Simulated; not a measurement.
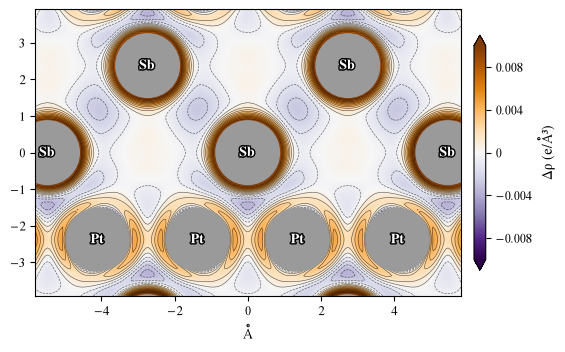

SbPt: difference of two self-consistent densities at the same geometry, ρ(LDA) − ρ(PBE), on the (110) plane of the conventional cell. Grey discs cover the cores, where the PAW densities can't be compared. Cores are masked to 0.9 Å (Sb) and 0.9 Å (Pt).

Space group P6_3/mmc. Spin-orbit coupling, left out here, splits and shifts the levels of such heavy elements, by tenths of an eV up to several eV.

Both runs: unnamed code, scalar-relativistic, plane waves and PAW, same cutoff, k-points and PAW files (made with PBE).

```xyz
4
Lattice="4.1200 0.0000 0.0000 -2.0600 3.5680 0.0000 0.0000 0.0000 5.4700" Properties=species:S:1:pos:R:3 pbc="T T T"
Sb    0.0000    2.3787    1.3675
Sb    2.0600    1.1893    4.1025
Pt    0.0000    0.0000    0.0000
Pt    0.0000    0.0000    2.7350
```

Question: How does the change of level move the electrons?

Answer: Against PBE, and outside the masked cores, the largest gain lies at the edge of the masked core of Sb, and the largest loss, 0.004 e/Å³, lies 1.4 Å from an antimony nucleus and 1.6 Å from a platinum one.
- Bader charges are Sb +0.73 and Pt −0.73 e with PBE and Sb +0.72 and Pt −0.72 e with LDA.
- At this volume the pressure is 10 GPa with PBE and 1 GPa with LDA.

Run times: 44 s (LDA) and 47 s (base cell), on 1 thread of Arm Neoverse N1 (shared host).
